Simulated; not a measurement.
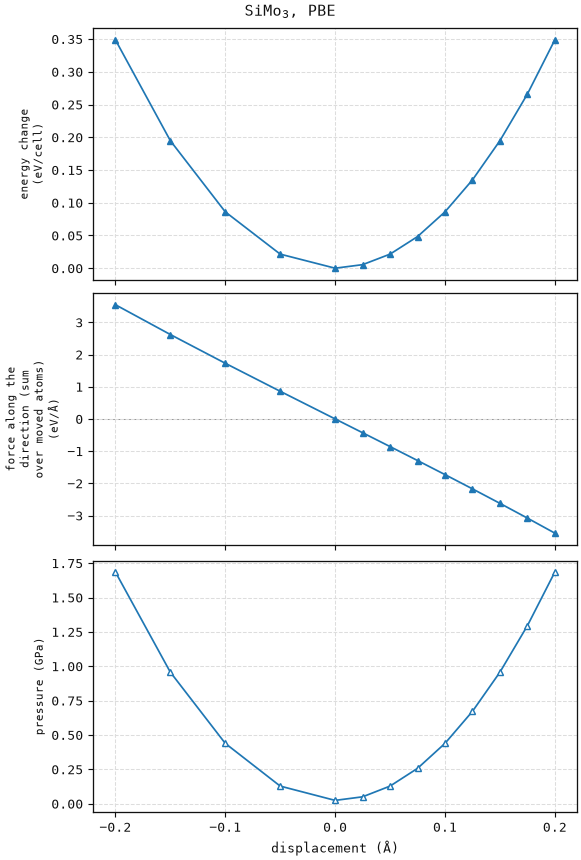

The plot gives the computed energy change, force along the direction (sum over moved atoms) and pressure against displacement for SiMo₃, space group Pm-3n (No. 223).

Starting cell:
```xyz
8
Lattice="4.9065 0.0000 0.0000 0.0000 4.9065 0.0000 0.0000 0.0000 4.9065" Properties=species:S:1:pos:R:3 pbc="T T T"
Si    0.0000    0.0000    0.0000
Si    2.4532    2.4532    2.4532
Mo    1.2266    0.0000    2.4532
Mo    2.4532    3.6798    0.0000
Mo    3.6798    0.0000    2.4532
Mo    2.4532    1.2266    0.0000
Mo    0.0000    2.4532    3.6798
Mo    0.0000    2.4532    1.2266
```

Method: all atoms of one element of a crystal moved along a line, all else fixed, by plane-wave density functional theory with PAW datasets, free energies less that of the undisturbed cell, pressure positive in compression; scalar-relativistic. Level: PBE, no spin polarisation.

wave cutoff 420 eV; k mesh 8×8×8; occupations Gaussian; smearing width 0.15 eV; k shift (0, 0, 0) (mesh steps); start relaxed; moved element Si; direction (0.5774, 0.5774, 0.5774) (Cartesian unit vector).

The points at displacement −0.15, −0.05, 0.1 and 0.2 follow from computed ones by symmetry.

Is the given structure stable along this path?

Answer. Yes: the energy rises on both sides of the starting structure, which is therefore a minimum along this path.

How does the force along the direction (sum over moved atoms) vary with displacement?

Answer. It falls from 3.55 eV/Å at displacement −0.200 Å to −3.55 eV/Å at 0.200 Å, and changes sign near 0.000 Å.

Read off the course of the pressure.

Answer. It goes from 1.686 GPa at displacement −0.200 Å to 1.686 GPa at 0.200 Å, not monotonically, with a low of 0.024 GPa at 0.000 Å.

Run times: 9 of the runs behind this (PBE single point; inputs of 8 atoms) needed 17 to 54 s of wall time each (median 38 s), on 2 threads of AMD EPYC (Zen 3). Launch command: `dft run input.yaml --threads 2 --pin off --max-ram 5120MiB --backend cpu --events-out ev --progress --plain --runs-dir out`. The hosts were shared, so the times are rough. The program was a development build.
